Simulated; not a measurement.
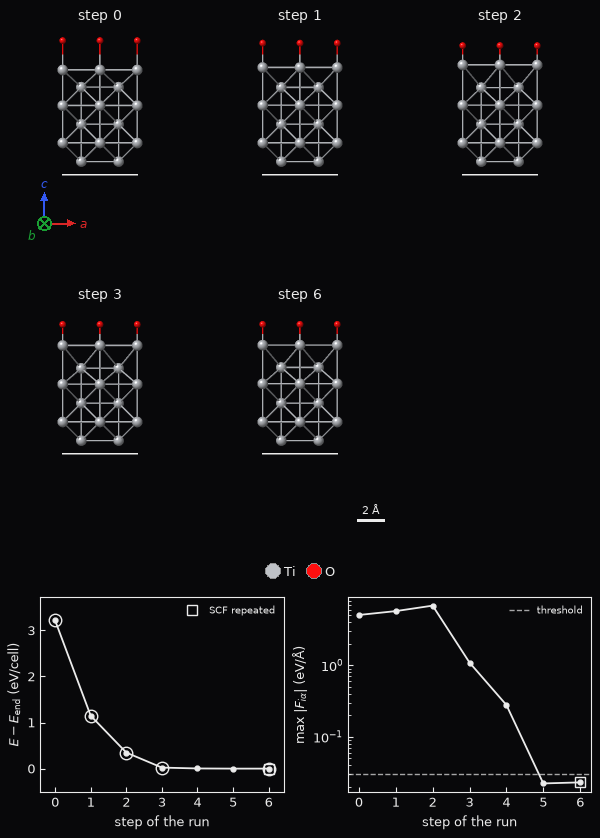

Frames of a constrained relaxation of a slab of composition Ti$_{6}$O (cut from the Fm-3m phase), marked on the history of the run. Style: ball-and-stick. Shown: the 2 × 2 repeat of the cell, outlined in the plane, without the vacuum, along the b axis.

Case: O put at a top Ti site. The slab is the (1 1 0) face of Ti with O on it. 3 atoms are held fixed.

The calculation used DFT PBEsol, scalar-relativistic, plane waves, PAW.

Input
```yaml
crystal:
  lattice:
    - [2.8679135959, 0.0, 0.0]
    - [0.0, 4.0558423031, 0.0]
    - [0.0, 0.0, 26.1697839898]
  atoms:
    - { symbol: Ti, position: [0.5, 0.5, 0.3248020695] }
    - { symbol: Ti, position: [0.0, 0.0, 0.3795964385] }
    - { symbol: Ti, position: [0.5, 0.5, 0.4343908074] }
    - { symbol: Ti, position: [0.0, 0.0, 0.4894145414] }
    - { symbol: Ti, position: [0.5, 0.5, 0.5435313401] }
    - { symbol: Ti, position: [0.0, 0.0, 0.5938857323] }
    - { symbol: O, position: [0.0, 0.0, 0.6802448708] }
basis:
  ecutwfc: 420
kpoints:
  mp_grid: { grid: [10, 7, 1] }
hamiltonian:
  xc: pbesol
scf:
  occupations: { method: gaussian, width: 0.1 }
output:
  forces: true
  eigenvalues: true
  write_density: true
  write_potential: true
  elf: true
  volumetric_format: npy
relax:
  adjacent_minimum: "off"
  f_tol: 0.03
  max_steps: 70
  constraints: [{ sites: [0, 1, 2] }]
efield:
  axis: 3
  dipole_correction: true
  ramp_width: 0.04
```

Run as
```bash
dft run input.yaml --threads 2 --pin off --max-ram 5120MiB --backend cpu --events-out ev --progress --plain --runs-dir out
```

### What happens along the run?

The largest move is that of O7, 0.37 Å along the normal (−c). Largest moves by element: O 0.37 Å, Ti 0.30 Å. The cell doesn't change. Near-neighbour distances that change, for instance: Ti6–O7 2.260 → 1.596 Å, Ti4–Ti6 2.734 → 2.977 Å, Ti5–Ti6 2.812 → 3.021 Å, Ti3–Ti5 2.856 → 2.752 Å. After 5 accepted moves (6 points after the start) the energy has fallen by 3.216 eV per cell of the calculation. The largest force component left free by the constraints goes from 5.1 to 0.023 eV/Å. 1 step only repeated the SCF at the same geometry. From step 0 to 1: Ti and O atoms move most (0.19 Å), energy −2.068 eV per cell of the calculation. From step 1 to 2: Ti and O atoms move most (0.19 Å), energy −0.800 eV per cell of the calculation. From step 2 to 3: Ti5 moves most (0.13 Å), energy −0.326 eV per cell of the calculation. From step 3 to 6: Ti5 moves most (0.06 Å), energy −22.3 meV per cell of the calculation.

Limits of the set-up: the periodic images lie only 2.9 Å apart, so the values are limited by the cell's size.

Timing: the PBEsol relaxation behind this (7 atoms in its input) took 2 min on 2 threads of Intel Xeon Platinum 8488C (Sapphire Rapids), with a peak memory of 0.71 GiB. The host was shared, so the time is rough. The program was a development build.
